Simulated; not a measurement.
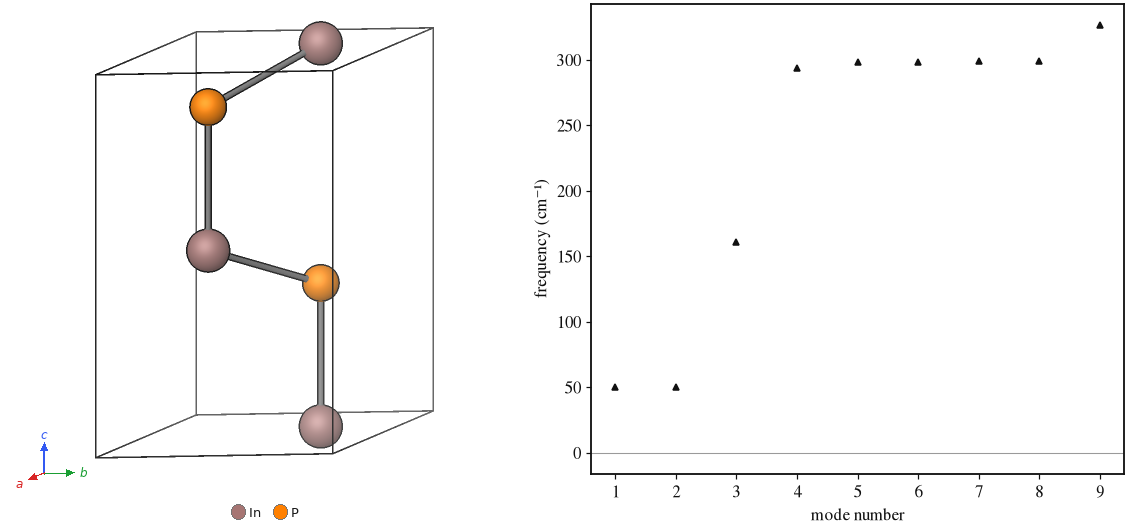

The picture above shows the zone-centre optical phonon frequencies (the three acoustic modes are left out) for InP, space group P6_3mc (No. 186). The conventional cell is drawn beside the plot.

Structure:
```
In P
1.0
     4.14869    0.00000    0.00000
    -2.07434    3.59287    0.00000
     0.00000    0.00000    6.81099
In P
2 2
Direct
  0.66667 0.33333 0.50022
  0.33333 0.66667 0.00022
  0.66667 0.33333 0.87478
  0.33333 0.66667 0.37478
```

How it was computed, with an electronic-structure code: harmonic phonon frequencies at the zone centre with atoms at rest in the given cell, without the long-range term of polar modes, the three translations left out, imaginary frequencies are negative; plane waves with PAW datasets, Γ-centred k mesh. Level: PBEsol, no spin polarisation.

wave cutoff 420 eV; k mesh 12×12×6; occupations fixed; pressure 0 GPa; phonon method linear response.

Question: What do the frequencies say about stability?

Answer: No frequency is imaginary, so the structure is stable to these displacements (zone-boundary modes weren't tested here).

Question: What is the highest frequency?

Answer: The highest mode lies at 326.5 cm⁻¹ (without the field of polar modes).

Question: List the optical modes with their degeneracies.

Answer: 50.2 (×2), 160.7, 293.9, 298.3 (×2), 299.1 (×2), 326.5 cm⁻¹.

Caveats: a crossing between the sampled k points may be missed; response not fully shown to be converged on the k mesh.

Timing: the PBEsol phonon run behind this took 4.7 min on one thread of AMD EPYC 9R45 (Zen 5), with a peak memory of 2.5 GiB. Launch command: `dft run input.yaml --threads 1 --pin off --max-ram 3072MiB --backend cpu --events-out ev --progress --plain --runs-dir out`. The host was shared, so the time is rough. The program was a development build.
